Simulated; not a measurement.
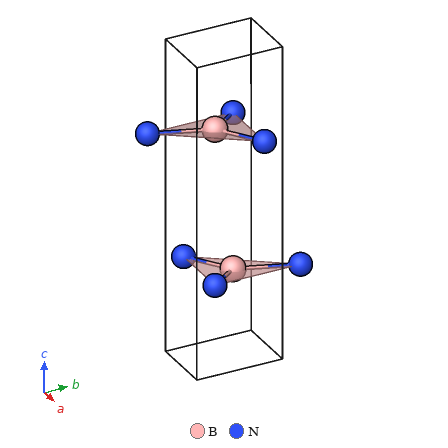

System: BN, space group P6_3/mmc (No. 194). The picture shows the cell.

Starting cell:
```xyz
4
Lattice="2.5040 0.0000 0.0000 -1.2520 2.1685 0.0000 0.0000 0.0000 6.6612" Properties=species:S:1:pos:R:3 pbc="T T T"
B     0.0000    1.4457    1.6653
B     1.2520    0.7228    4.9959
N     0.0000    1.4457    4.9959
N     1.2520    0.7228    1.6653
```

Computed with an electronic-structure code: all atoms of one element of a crystal moved along a line, all else fixed, by plane-wave density functional theory with PAW datasets, free energies less that of the undisturbed cell; scalar-relativistic. Level: r2SCAN, no spin polarisation.

wave cutoff 500 eV; k mesh 12×12×4; occupations Gaussian; smearing width 0.05 eV; k shift (0, 0, 0) (mesh steps); start as given; moved element N; direction (−0.866, −0.5, 0) (Cartesian unit vector).

The points at displacement −0.375, −0.125, 0.25 and 0.5 follow from computed ones by symmetry.

Predict the energy change and force along the direction (sum over moved atoms) against displacement. The displacement takes the values −0.5000, −0.3750, −0.2500, −0.1250, 0.0000, 0.0625, 0.1250, 0.1875, 0.2500, 0.3125, 0.3750, 0.4375, 0.5000 Å.

The energy rises on both sides of the starting structure, which is therefore the lowest of these points. The energy change is 13.3 eV/cell at displacement −0.5000 Å and 13.3 eV/cell at 0.5000 Å; the lowest computed point is at displacement 0.0000 Å (0.0 eV/cell). The force along the direction (sum over moved atoms) falls from 73 eV/Å at displacement −0.5000 Å to −73 eV/Å at 0.5000 Å, and changes sign near 0.00 Å. The harmonic force constant k (E = k x²/2 near the start) is 83.4 eV/Å².

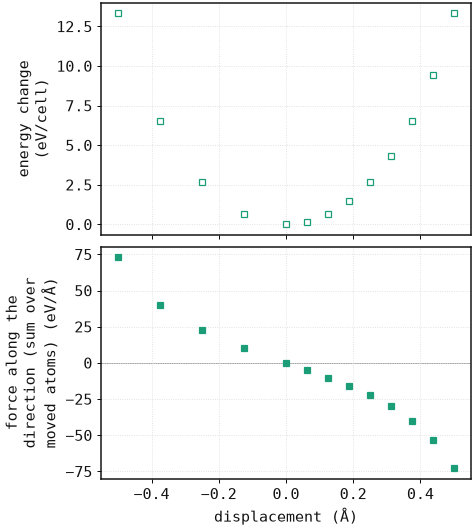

Caveats: atoms far too close at some points of the scan; reference crystal is not relaxed.

Run times: 9 of the runs behind this (r2SCAN single point; inputs of 4 atoms) needed 8.9 to 29 s of wall time each (median 26 s), on one thread of Intel Xeon at 2.5 GHz (Skylake/Cascade Lake). Launch command: `dft run input.yaml --threads 1 --pin off --max-ram 2560MiB --backend cpu --events-out ev --progress --plain --runs-dir out`. The hosts were shared, so the times are rough. The program was a development build.
